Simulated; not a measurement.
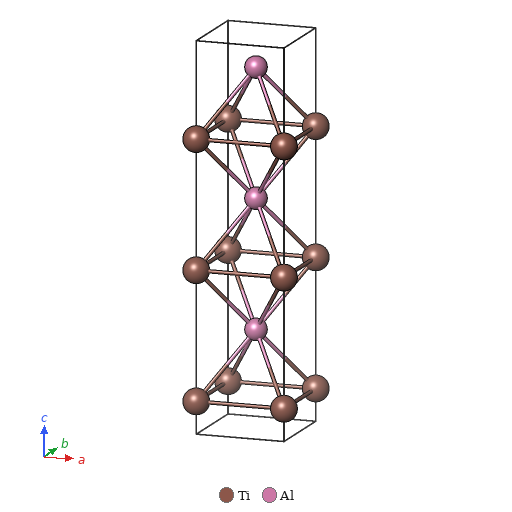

System: TiAl, space group P4/mmm (No. 123). The picture shows the cell.

Structure:
```
CELL_PARAMETERS angstrom
-2.79516 0.00000 0.00000
0.00000 -2.79516 0.00000
0.00000 0.00000 12.11622
ATOMIC_POSITIONS crystal
Ti 0.00000 0.00000 0.75000
Ti 0.00000 0.00000 0.08333
Ti 0.00000 0.00000 0.41667
Al 0.50000 0.50000 0.91667
Al 0.50000 0.50000 0.25000
Al 0.50000 0.50000 0.58333
```

Computed with an electronic-structure code: rigid opening of a crystal across a plane by lengthening cell vector c along the normal, one cut a cell, unrelaxed, by plane-wave density functional theory with PAW datasets, free energies less that of the undisturbed cell; scalar-relativistic. Level: PBEsol, no spin polarisation.

| setting | value |
| --- | --- |
| wave cutoff | 420 eV |
| k mesh | 21×21×5 |
| occupations | Gaussian |
| smearing width | 0.15 eV |
| k shift | (0, 0, 0) (mesh steps) |
| start | relaxed |
| height of the cut | 0 (fraction of cell vector c) |

What does the calculation give for the separation energy and traction against opening? The opening takes the values −0.30, −0.15, 0.00, 0.25, 0.50, 0.75, 1.00, 1.50, 2.00, 3.00, 4.50, 6.00 Å.

The energy levels off at about 4690 mJ/m², the work of separating the two rigid halves, or 2350 mJ/m² for each new face on average. The energy rises on both sides of the starting structure, which is therefore the lowest of these points. The separation energy is 410.7 mJ/m² at opening −0.30 Å and 4693.5 mJ/m² at 6.00 Å; the lowest computed point is at opening 0.00 Å (0.0 mJ/m²), and no other minimum shows. The traction goes from −30.76 GPa at opening −0.30 Å to 0.02 GPa at 6.00 Å, not monotonically, with a high of 23.63 GPa at 0.75 Å.

```tsv
opening (Å)	separation energy (mJ/m²)	traction (GPa)
-0.30	410.7	-30.76
-0.15	90.3	-12.85
0.00	0.0	0.06
0.25	191.5	13.99
0.50	642.4	21.12
0.75	1209.4	23.63
1.00	1800.6	23.32
1.50	2866.1	18.76
2.00	3653.1	12.70
3.00	4429.9	4.02
4.50	4675.4	0.37
6.00	4693.5	0.02
```

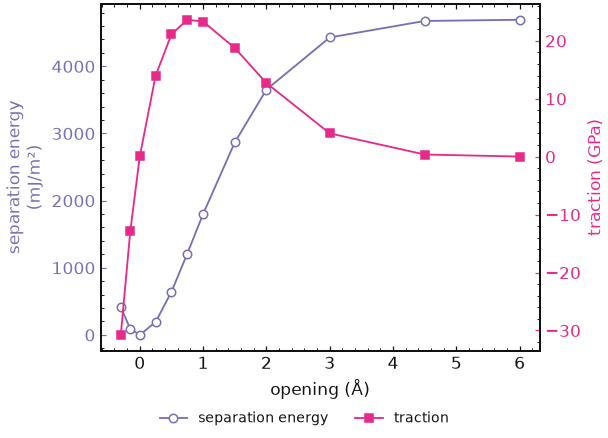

Cost: 12 of the runs behind this (PBEsol single point; inputs of 6 atoms) needed 7.3 to 19 s of wall time each (median 12 s), on 2 threads of Intel Xeon 6975P-C (Granite Rapids). Launch command: `dft run input.yaml --threads 2 --pin off --max-ram 5120MiB --backend cpu --events-out ev --progress --plain --runs-dir out`. The hosts were shared with other jobs. The program was a development build.
